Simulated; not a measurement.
**Run report: Mg$_{8}$O$_{8}$F (charge −1), nudged elastic band (part 2 of 2)**

The same run, continued: Mg$_{8}$O$_{8}$F (defect cell, 17 atoms in the cell, total charge −1); DFT PBE-D3(BJ), scalar-relativistic, plane waves, PAW, PAW set soft_1, no spin polarisation; cutoff 420 eV, 2×2×2 k-mesh, Fermi–Dirac smearing of 0.02 eV. The structure derives from an entry of the Crystallography Open Database. It belongs to a series of runs on one base structure; here: band between the two ends.

Geometry of the input (Å; fractional positions):
```
0.0000  4.2200  4.2200
4.2200  0.0000  4.2200
4.2200  4.2200  0.0000
Mg 0.0017  0.0013  0.0012
O  0.2495  0.2492  0.2491
Mg 0.0017  0.0013  0.4952
O  0.2495  0.2492  0.7517
Mg 0.0017  0.4953  0.0012
O  0.2495  0.7518  0.2491
Mg -0.0084  0.5027  0.5026
O  0.2984  0.7338  0.7337
Mg 0.4957  0.0013  0.0012
O  0.7521  0.2492  0.2491
Mg 0.5030  -0.0087  0.5026
O  0.7341  0.2980  0.7337
Mg 0.5030  0.5026  -0.0088
O  0.7341  0.7338  0.2979
Mg 0.5030  0.5027  0.5026
O  0.7340  0.7337  0.7337
F  0.8752  0.8748  0.8747
```

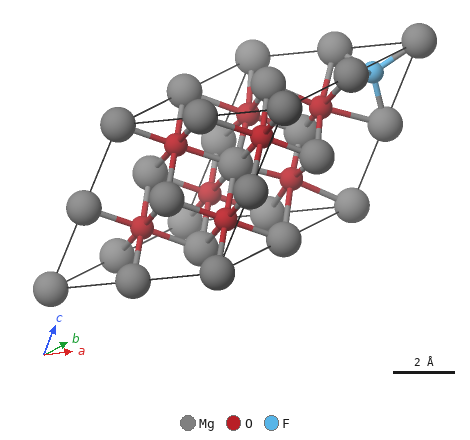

*The structure as given in the input (ball-and-stick view of the cell of the calculation, seen at an oblique angle).*

### Log, continued
```
NEB iter  32: max|band force component| = 8.510e-2 eV/Å  barrier→ = 1.5513 eV  barrier← = 1.5513 eV  CI = image 2  Δτ_max = 0.0230 Å  (18 SCF iters)
NEB image 1
NEB image 2
NEB image 3
NEB iter  33: max|band force component| = 8.213e-2 eV/Å  barrier→ = 1.5458 eV  barrier← = 1.5458 eV  CI = image 2  Δτ_max = 0.0334 Å  (18 SCF iters)
NEB image 1
NEB image 2
NEB image 3
NEB iter  34: max|band force component| = 9.894e-2 eV/Å  barrier→ = 1.5382 eV  barrier← = 1.5381 eV  CI = image 2  Δτ_max = 0.0167 Å  (19 SCF iters)
NEB image 1
NEB image 2
NEB image 3
NEB iter  35: max|band force component| = 1.036e-1 eV/Å  barrier→ = 1.5345 eV  barrier← = 1.5345 eV  CI = image 2  Δτ_max = 0.0083 Å  (18 SCF iters)
NEB image 1
NEB image 2
NEB image 3
NEB iter  36: max|band force component| = 7.280e-2 eV/Å  barrier→ = 1.5325 eV  barrier← = 1.5325 eV  CI = image 2  Δτ_max = 0.0083 Å  (17 SCF iters)
NEB image 1
NEB image 2
NEB image 3
NEB iter  37: max|band force component| = 6.814e-2 eV/Å  barrier→ = 1.5308 eV  barrier← = 1.5308 eV  CI = image 2  Δτ_max = 0.0083 Å  (17 SCF iters)
NEB image 1
NEB image 2
NEB image 3
NEB iter  38: max|band force component| = 6.982e-2 eV/Å  barrier→ = 1.5292 eV  barrier← = 1.5292 eV  CI = image 2  Δτ_max = 0.0167 Å  (17 SCF iters)
NEB image 1
NEB image 2
NEB image 3
NEB iter  39: max|band force component| = 6.104e-2 eV/Å  barrier→ = 1.5264 eV  barrier← = 1.5264 eV  CI = image 2  Δτ_max = 0.0083 Å  (18 SCF iters)
NEB image 1
NEB image 2
NEB image 3
NEB iter  40: max|band force component| = 5.808e-2 eV/Å  barrier→ = 1.5251 eV  barrier← = 1.5251 eV  CI = image 2  Δτ_max = 0.0042 Å  (17 SCF iters)
NEB image 1
preconditioner: auto → Resta (q_TF=auto, 2.683 Å⁻¹)  ε∞=3.5  [insulator: Δε(μ)=1.990 eV  Ē_g=16.201 eV  σ=0.020 eV  W_gap=1.00  n_scr=58 (ndim 8)  ℏωp=25.7 eV  f_vac=0.000  D(μ)=0.00/eV (n_scr^D=0)  ε∞_Penn≈3.5]
NEB image 2
preconditioner: auto → Resta (q_TF=auto, 2.683 Å⁻¹)  ε∞=3.5  [insulator: Δε(μ)=1.236 eV  Ē_g=16.158 eV  σ=0.020 eV  W_gap=1.00  n_scr=58 (ndim 8)  ℏωp=25.7 eV  f_vac=0.000  D(μ)=0.00/eV (n_scr^D=0)  ε∞_Penn≈3.5]
NEB image 3
NEB iter  41: max|band force component| = 5.325e-2 eV/Å  barrier→ = 1.5245 eV  ba
```

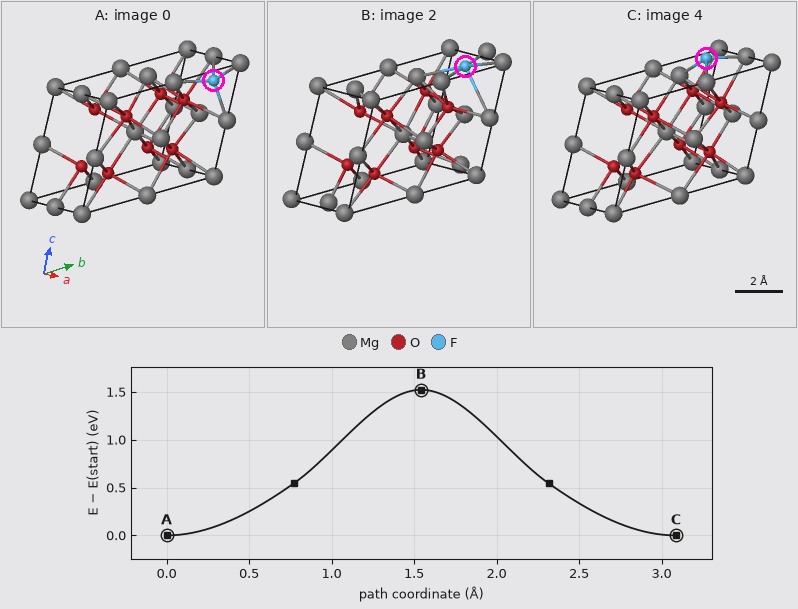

*Images of the last band (counted from 0; ball-and-stick, reduced simulation cell, seen slightly off an axis), with the moving atom and its periodic copies ringed, above the energy along the path; the line is a cubic interpolation that uses the forces.*

The highest image is number 2, 1.522 eV above the start and 1.522 eV above the end (the climbing image); start and end have the same energy. The path is 3.09 Å long, and F17 moves most (2.11 Å). The band converged in 47 iterations.

```
[...]
  atom   1  Mg    -0.00156650    -0.00213242    -0.00129590
  atom   2  O     -0.00693898     0.00543457     0.00169928
  atom   3  Mg    -0.00212917    -0.00136294     0.00146802
  atom   4  O      0.00106736     0.00940667    -0.00050723
  atom   5  Mg    -0.01021738    -0.01207811     0.00018638
  atom   6  O      0.00067012    -0.00031318     0.00129536
  atom   7  Mg    -0.00034381    -0.00622989    -0.00036729
  atom   8  O     -0.00079958     0.00084275    -0.00067753
  atom   9  Mg    -0.01232848    -0.02168350    -0.00020160
  atom  10  O      0.00032529     0.00227861     0.00027167
  atom  11  Mg    -0.00005479     0.00019746    -0.00015543
  atom  12  O     -0.00113153    -0.00148199    -0.00170136
  atom  13  Mg    -0.00154786    -0.00152225    -0.00401978
  atom  14  O      0.00632291     0.00135216     0.00207414
  atom  15  Mg    -0.00127021    -0.00190694     0.00305455
  atom  16  O      0.00257363     0.00977231    -0.00137605
  atom  17  F      0.02737094     0.01942382     0.00025083
  max |Σ_I F_I| component: 2.88e-6 eV/Å
--- Band table (eV; the first three rows and the last of 8) ---
  k-point 0: bands = ["-64.3367", "-64.1891", "-64.1870", "-64.1837", "-64.1819", "-63.9783", "-63.4304", "-62.2531", "-31.1575", "-31.1074", "-31.0661", "-30.9901", "-30.9760", "-30.9741", "-30.9673", "-30.9502", "-30.9475", "-30.9466", "-30.9419", "-30.9249", "-30.9104", "-30.9051", "-30.8921", "-30.7699", "-30.7520", "-30.6826", "-30.2936", "-30.1859", "-30.1765", "-29.0684", "-29.0273", "-28.9926", "-13.4526", "-8.8450", "-7.9022", "-7.8662", "-7.7949", "-7.1558", "-7.1123", "-6.5540", "-6.1095", "3.1075", "3.1983", "3.6644", "3.7765", "3.8997", "4.1212", "4.9956", "5.2740", "5.6608", "6.1414", "6.7638", "7.0616", "7.0963", "7.1276", "7.3125", "7.3469", "7.6737", "7.6969", "7.7289", "7.9407", "8.0069", "8.2353", "8.4659", "8.6083", "8.9492", "8.9633", "11.7884", "13.0937", "15.9796", "16.2600", "16.4639", "16.5254", "17.6610", "17.7149", "18.0090", "18.9395", "19.4286", "20.4803", "20.5304", "20.5814", "21.0702", "21.1664", "21.8642", "22.1094"]
  k-point 1: bands = ["-64.3366", "-64.1885", "-64.1869", "-64.1838", "-64.1825", "-63.9783", "-63.4304", "-62.2531", "-31.1560", "-31.1029", "-31.0636", "-30.9843", "-30.9792", "-30.9611", "-30.9595", "-30.9577", "-30.9568", "-30.9467", "-30.9453", "-30.9183", "-30.9172", "-30.9020", "-30.9011", "-30.7722", "-30.7527", "-30.6837", "-30.2939", "-30.1864", "-30.1771", "-29.0687", "-29.0278", "-28.9927", "-13.4408", "-8.4672", "-8.2955", "-7.8568", "-7.8310", "-7.3164", "-7.1307", "-6.7470", "-5.7687", "3.6416", "3.6937", "3.9582", "4.2725", "4.3798", "4.7888", "4.8480", "5.4510", "5.4904", "5.6452", "5.9206", "6.2159", "6.2606", "6.7479", "6.8384", "7.2371", "7.2804", "7.3786", "7.6212", "7.7456", "8.0246", "8.1694", "8.5213", "8.5516", "8.6168", "10.1220", "10.6444", "15.3506", "15.4654", "17.6351", "17.7901", "18.0319", "18.2403", "18.3719", "18.8993", "19.3297", "19.7778", "19.9658", "20.1301", "20.3683", "20.6001", "20.6666", "21.2085", "21.7434"]
  k-point 2: bands = ["-64.3366", "-64.1885", "-64.1871", "-64.1835", "-64.1826", "-63.9783", "-63.4304", "-62.2531", "-31.1531", "-31.1028", "-31.0638", "-30.9854", "-30.9794", "-30.9614", "-30.9589", "-30.9577", "-30.9568", "-30.9471", "-30.9461", "-30.9201", "-30.9177", "-30.8999", "-30.8989", "-30.7722", "-30.7532", "-30.6833", "-30.2973", "-30.1864", "-30.1767", "-29.0687", "-29.0275", "-28.9933", "-13.4400", "-8.5897", "-8.1130", "-7.8690", "-7.8406", "-7.2886", "-7.1302", "-6.5304", "-6.1273", "3.3998", "3.8712", "4.2036", "4.2891", "4.5486", "4.6247", "5.0938", "5.5144", "5.7522", "5.8202", "6.0291", "6.2064", "6.5234", "6.5867", "6.8340", "7.0918", "7.1749", "7.2173", "7.5874", "7.8258", "7.8615", "7.9236", "8.0802", "8.4163", "8.8241", "8.8866", "11.8053", "15.0062", "15.9637", "17.3883", "17.4727", "17.8094", "18.4534", "19.1648", "19.2098", "19.3205", "19.7390", "19.9414", "20.1697", "20.3312", "20.7363", "20.9763", "21.1864", "21.6446"]
  k-point 7: bands = ["-64.3366", "-64.1886", "-64.1869", "-64.1838", "-64.1825", "-63.9783", "-63.4304", "-62.2531", "-31.1560", "-31.1028", "-31.0637", "-30.9856", "-30.9779", "-30.9612", "-30.9600", "-30.9585", "-30.9556", "-30.9470", "-30.9450", "-30.9199", "-30.9155", "-30.9024", "-30.9008", "-30.7721", "-30.7528", "-30.6837", "-30.2939", "-30.1864", "-30.1771", "-29.0687", "-29.0278", "-28.9927", "-13.4409", "-8.4667", "-8.2960", "-7.8577", "-7.8301", "-7.3163", "-7.1306", "-6.7473", "-5.7686", "3.6421", "3.6933", "3.9585", "4.2693", "4.3827", "4.7893", "4.8468", "5.4514", "5.4893", "5.6450", "5.9171", "6.2190", "6.2606", "6.7483", "6.8410", "7.2353", "7.2808", "7.3792", "7.6217", "7.7460", "8.0232", "8.1680", "8.5216", "8.5530", "8.6180", "10.1215", "10.6456", "15.3511", "15.4628", "17.6337", "17.7853", "18.0331", "18.2402", "18.3738", "18.9043", "19.3261", "19.7780", "19.9647", "20.1293", "20.3625", "20.6015", "20.6693", "21.2096", "21.7429"]
this run last wrote the band of iteration 47 to [file]; this run last wrote the band within `neb.f_tol` of iteration 7 to [file]
--- NEB band (5 images, 47 band iterations, 1285 SCF iterations) ---
  forward barrier  = 1.522421 eV
  backward barrier = 1.522390 eV
  lagrangian_above_aufbau_ev (what the smearing adds, to first order; not taken off the barriers): saddle image -0.000000 eV, end points -0.000000 and -0.000000 eV
  climbing image's point = a first-order saddle point (lowest curvatures found: -5.39 and 1.10 eV/Å²)
  energies are F+E_penalty+E_count in eV, relative to image 0
  image     s (Å)  Δ vs image 0  max|band force component| (eV/Å)
      0    0.0000      0.000000                                 —
      1    0.7717      0.544318                          2.786e-3
  *   2    1.5436      1.522421                          2.737e-2
      3    2.3153      0.544990                          4.544e-3
      4    3.0869      0.000031                                 —
  saddle-point geometry (image 2):
  cell:  # Å, volume = 150.3029 Å³
    - [0.0, 4.22, 4.22]
    - [4.22, 0.0, 4.22]
    - [4.22, 4.22, 0.0]
  atoms:
    - { symbol: Mg, position: [-0.0181328490345511, -0.02096897940232075, 0.0162240033950718] }
    - { symbol: O, position: [0.2562350736964881, 0.24366861636057435, 0.26589127253841477] }
    - { symbol: Mg, position: [-0.019179382644654644, -0.021322269671566765, 0.5238722275391756] }
    - { symbol: O, position: [0.2562129087025386, 0.24436947758224253, 0.7345867818804395] }
    - { symbol: Mg, position: [-0.013465361736355319, 0.5137927888921932, 0.0007959139003664295] }
    - { symbol: O, position: [0.2503828304340344, 0.758448687720286, 0.24564586554025547] }
    - { symbol: Mg, position: [0.03700131546693247, 0.4633759550523446, 0.4995561648458575] }
    - { symbol: O, position: [0.24987540393340452, 0.7423820262418643, 0.7537781626166413] }
    - { symbol: Mg, position: [0.40700735289099804, 0.09342455783581122, 0.0004157100901432398] }
    - { symbol: O, position: [0.7579133494142193, 0.25048438540103646, 0.24552409775849504] }
    - { symbol: Mg, position: [0.5233634074531447, -0.02301631677193683, 0.4988780358112353] }
    - { symbol: O, position: [0.741833263051436, 0.25003165310077613, 0.7544484235986123] }
    - { symbol: Mg, position: [0.5219725396216522, 0.5198101689858264, -0.017304430910420998] }
    - { symbol: O, position: [0.7984429354765531, 0.7015075426381913, 0.30800195071137093] }
    - { symbol: Mg, position: [0.52105326181069, 0.5182724320935583, 0.4769701033752942] }
    - { symbol: O, position: [0.7974229922885055, 0.7033340755876302, 0.687691963709664] }
    - { symbol: F, position: [0.6838508841749645, 0.8165565783534913, 0.9975718035993829] }
```

### The last band as extended XYZ (Å, eV, eV/Å)
```
17
Lattice="0.0000 4.2200 4.2200 4.2200 0.0000 4.2200 4.2200 4.2200 0.0000" Properties=species:S:1:pos:R:3:forces:R:3 image=0 energy=-20749.52923
Mg    0.0104    0.0120    0.0124    0.0030   0.0020   0.0017
O     2.1027    2.1040    2.1043   -0.0016  -0.0005  -0.0003
Mg    2.0953    2.0968    0.0125   -0.0014  -0.0024   0.0028
O     4.2239    4.2251    2.1043   -0.0015  -0.0004  -0.0001
Mg    2.0953    0.0121    2.0972   -0.0013   0.0029  -0.0025
O     4.2239    2.1040    4.2254   -0.0015  -0.0003  -0.0001
Mg    4.2422    2.0854    2.0857   -0.0026   0.0031   0.0030
O     6.1926    4.3552    4.3555   -0.0014   0.0015   0.0015
Mg    0.0105    2.0969    2.0972    0.0033  -0.0016  -0.0018
O     2.1027    4.2251    4.2254   -0.0015  -0.0003   0.0000
Mg    2.0841    4.2435    2.0859    0.0030  -0.0024   0.0025
O     4.3537    6.1941    4.3553    0.0016  -0.0014   0.0014
Mg    2.0841    2.0856    4.2438    0.0028   0.0025  -0.0024
O     4.3536    4.3550    6.1944    0.0016   0.0015  -0.0014
Mg    4.2422    4.2436    4.2440   -0.0028  -0.0031  -0.0032
O     6.1925    6.1938    6.1941   -0.0014  -0.0014  -0.0014
F     7.3827    7.3844    7.3848    0.0017   0.0004   0.0001
17
Lattice="0.0000 4.2200 4.2200 4.2200 0.0000 4.2200 4.2200 4.2200 0.0000" Properties=species:S:1:pos:R:3:forces:R:3 image=1 energy=-20748.98491
Mg   -0.0223   -0.0406   -0.1430   -0.0032  -0.0580  -0.0143
O     2.1200    2.1604    2.1244   -0.0564  -0.0779  -0.0276
Mg    2.1476    2.1295   -0.1443    0.0486  -0.0015  -0.0064
O     4.1704    4.2092    2.1257    0.0729   0.0478  -0.0306
Mg    2.1430   -0.0312    2.0855   -0.0496   0.0399  -0.1010
O     4.1999    2.1282    4.2934   -0.0646   0.0620   0.0111
Mg    4.1130    2.2150    2.1011    0.0900  -0.0881  -0.0719
O     6.2976    4.2510    4.2447   -0.0282   0.0258   0.0480
Mg    0.2487    1.8611    2.0321   -0.2612   0.2545  -0.2000
O     2.0868    4.2408    4.2408   -0.0113   0.0103  -0.0803
Mg    2.0302    4.2944    2.0904    0.0403  -0.0368  -0.0918
O     4.3152    6.2361    4.3343    0.1376  -0.1394   0.2113
Mg    2.0798    2.0999    4.3247   -0.0709  -0.0541  -0.1833
O     4.3020    4.5721    6.2426    0.0760  -0.1773  -0.2096
Mg    4.2285    4.2502    4.3205    0.0524   0.0673  -0.1719
O     5.9734    6.2374    6.2452    0.1859  -0.0545  -0.2118
F     7.5677    7.1954    6.9907   -0.1584   0.1799   1.1301
17
Lattice="0.0000 4.2200 4.2200 4.2200 0.0000 4.2200 4.2200 4.2200 0.0000" Properties=species:S:1:pos:R:3:forces:R:3 image=2 energy=-20748.00680
Mg   -0.0200   -0.0081   -0.1650   -0.0016  -0.0021  -0.0013
O     2.1503    2.2034    2.1096   -0.0069   0.0054   0.0017
Mg    2.1208    2.1298   -0.1709   -0.0021  -0.0014   0.0015
O     4.1312    4.1812    2.1125    0.0011   0.0094  -0.0005
Mg    2.1716   -0.0535    2.1114   -0.0102  -0.0121   0.0002
O     4.2373    2.0932    4.2573    0.0007  -0.0003   0.0013
Mg    4.0636    2.2643    2.1116   -0.0003  -0.0062  -0.0004
O     6.3138    4.2354    4.1873   -0.0008   0.0008  -0.0007
Mg    0.3960    1.7193    2.1118   -0.0123  -0.0217  -0.0002
O     2.0932    4.2345    4.2554    0.0003   0.0023   0.0003
Mg    2.0081    4.3139    2.1115   -0.0001   0.0002  -0.0002
O     4.2389    6.3143    4.1857   -0.0011  -0.0015  -0.0017
Mg    2.1206    2.1297    4.3963   -0.0015  -0.0015  -0.0040
O     4.2601    4.6692    6.3298    0.0063   0.0014   0.0021
Mg    4.1999    4.2117    4.3860   -0.0013  -0.0019   0.0031
O     5.8701    6.2672    6.3332    0.0026   0.0098  -0.0014
F     7.6556    7.0956    6.3317    0.0274   0.0194   0.0003
17
Lattice="0.0000 4.2200 4.2200 4.2200 0.0000 4.2200 4.2200 4.2200 0.0000" Properties=species:S:1:pos:R:3:forces:R:3 image=3 energy=-20748.98424
Mg    0.0096    0.0293   -0.0984    0.0525   0.0687   0.1736
O     2.1211    2.1595    2.0971   -0.0577  -0.0782   0.0320
Mg    2.0808    2.0990   -0.1006   -0.0729  -0.0547   0.1790
O     4.1715    4.2081    2.0979    0.0727   0.0537   0.0288
Mg    2.1442   -0.0322    2.1373   -0.0495   0.0389   0.1012
O     4.3154    2.0148    4.1084    0.1399  -0.1396  -0.2112
Mg    4.1142    2.2143    2.1217    0.0901  -0.0888   0.0722
O     6.3081    4.2403    4.2020   -0.0120   0.0092   0.0803
Mg    0.2500    1.8600    2.1914   -0.2631   0.2533   0.1978
O     2.0785    4.2495    4.1984   -0.0277   0.0286  -0.0492
Mg    2.0314    4.2936    2.1325    0.0403  -0.0353   0.0922
O     4.2017    6.3479    4.1497   -0.0672   0.0596  -0.0127
Mg    2.1486    2.1285    4.3681    0.0499  -0.0012   0.0040
O     4.3033    4.5715    6.4189    0.0774  -0.1761   0.2148
Mg    4.1987    4.1782    4.3655   -0.0033  -0.0591   0.0171
O     5.9746    6.2368    6.4191    0.1879  -0.0554   0.2089
F     7.5689    7.1942    5.6727   -0.1572   0.1765  -1.1290
17
Lattice="0.0000 4.2200 4.2200 4.2200 0.0000 4.2200 4.2200 4.2200 0.0000" Properties=species:S:1:pos:R:3:forces:R:3 image=4 energy=-20749.52919
Mg    0.0245    0.0220   -0.0212   -0.0058  -0.0061   0.0062
O     2.1042    2.1017    2.1191    0.0083   0.0080  -0.0078
Mg    2.0861    2.0836   -0.0211    0.0061   0.0058   0.0064
O     4.2263    4.2238    2.1191   -0.0078  -0.0083  -0.0075
Mg    2.0978    0.0102    2.1257   -0.0051   0.0051   0.0049
O     4.3559    1.9722    4.0874    0.0002  -0.0006   0.0003
Mg    4.2444    2.0836    2.1372   -0.0063   0.0061  -0.0061
O     6.3243    4.2237    4.2170    0.0074  -0.0077   0.0078
Mg    0.0130    2.0950    2.1258    0.0044  -0.0044   0.0043
O     1.9749    4.3532    4.0876   -0.0003   0.0000   0.0001
Mg    2.0861    4.2419    2.1372    0.0062  -0.0064  -0.0059
O     4.2263    6.3217    4.2170   -0.0077   0.0074   0.0083
Mg    2.0978    2.0952    4.2107   -0.0053  -0.0052  -0.0054
O     4.3559    4.3535    6.4686    0.0002  -0.0002   0.0007
Mg    4.2327    4.2300    4.2108    0.0058   0.0059  -0.0059
O     6.1944    6.1920    6.4687    0.0000  -0.0005   0.0007
F     7.3853    7.3824    5.2785   -0.0002   0.0009  -0.0012
```

Timing: the PBE-D3(BJ) path search behind this (17 atoms in its input) took 16 min of wall time on one thread of Arm Neoverse V1, with a peak memory of 0.63 GiB. Launch command: `dft run input.yaml --threads 1 --pin off --max-ram 3072MiB --backend cpu --events-out ev --progress --plain --runs-dir out`. The host was shared, so the time is rough. The program was a development build.
